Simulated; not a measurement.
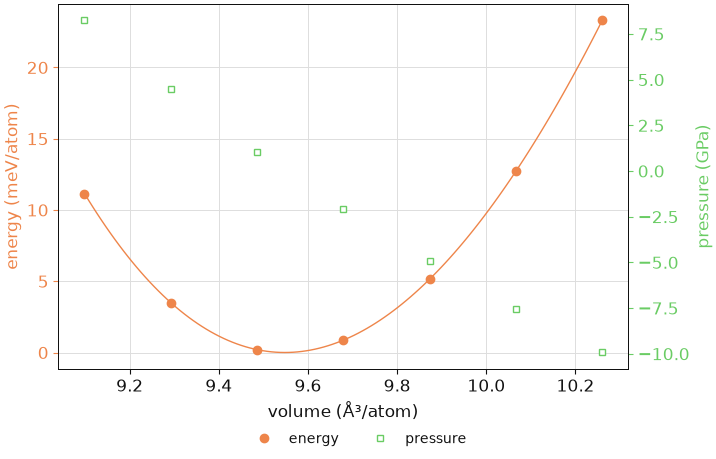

**Figure.** Energy and pressure against volume for MgB₂, space group P6/mmm (No. 191).

A third-order Birch–Murnaghan fit gives V0 = 9.55 Å³/atom, B0 = 157 GPa and B′ = 3.6. The energy is 11.14 meV/atom at volume 9.10 Å³/atom and 23.31 meV/atom at 10.26 Å³/atom; the lowest computed point is at volume 9.49 Å³/atom (0.20 meV/atom), and no other minimum shows. The pressure falls from 8.25 GPa at volume 9.10 Å³/atom to −9.93 GPa at 10.26 Å³/atom, and changes sign near 9.55 Å³/atom.

Method: plane-wave DFT, no spin polarisation; energies at scaled volumes of the given cell, shape and fractions fixed, counted from the fit's minimum, third-order Birch-Murnaghan fit. Level: r2SCAN.

- k mesh: 10×10×8
- occupations: Fermi–Dirac
- smearing width: 0.05 eV
- potentials: built-in PAW
- wave cutoff: 500 eV
- density cutoff: 2000 eV

Cell as given: a = 3.085 Å, b = 3.085 Å, c = 3.523 Å, α = 90.00°, β = 90.00°, γ = 120.00°; 3 atoms.

Caveats: the atomic fractions, and in a volume scan the shape, are frozen while scaling, which makes layered, chain and framework solids too stiff.

Timing: the r2SCAN equation of state behind this (3 atoms in its input) took 14 s (wall time) on 2 threads of Arm Neoverse V1. The host was shared, so the time is rough. The program was a development build.
